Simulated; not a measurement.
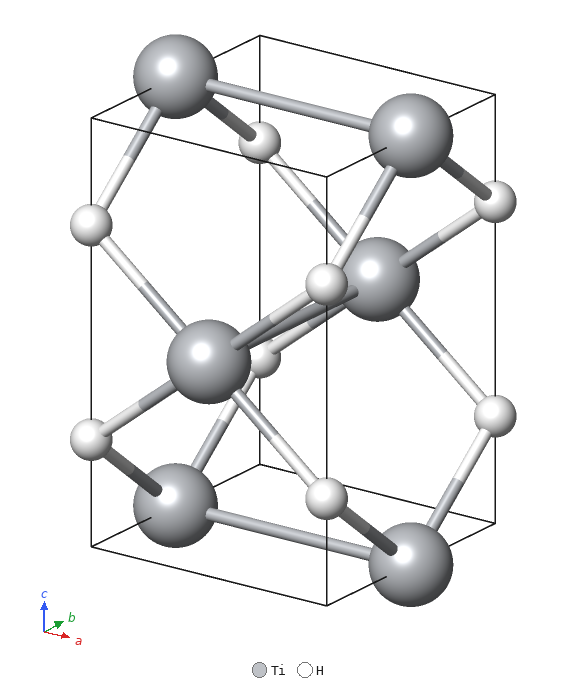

Drawn in the ball-and-stick manner and seen from a general direction. Thin lines show the conventional unit cell, with boundary atoms drawn in all their periodic places.

- The stoichiometry is TiH.
- Its lattice is primitive tetragonal, its space group P4_2/mmc (No. 131).
- Cell content 2 Ti, 2 H; Z = 2.
- Around each Ti lie four Ti and four H. The coordination shell of H holds four Ti in a distorted tetrahedral arrangement. Some metal-metal contacts may not be counted.
- The bonds build a three-dimensional framework.

Source of the structure: a structure listed in the Materials Project. It was relaxed at fixed volume with DFT PBE, scalar-relativistic, plane waves, PAW.

At this level of theory the cell isn't at rest (compressed, at 14 GPa), so its distances can differ from those at equilibrium, the more so the softer the solid.

Run time: the PBE fixed-volume relaxation behind this (4 atoms in its input) took 20 s on one thread of Intel Xeon Platinum 8488C (Sapphire Rapids), with a peak memory of 0.51 GiB. The host was shared, so the time is rough. The program was a development build.
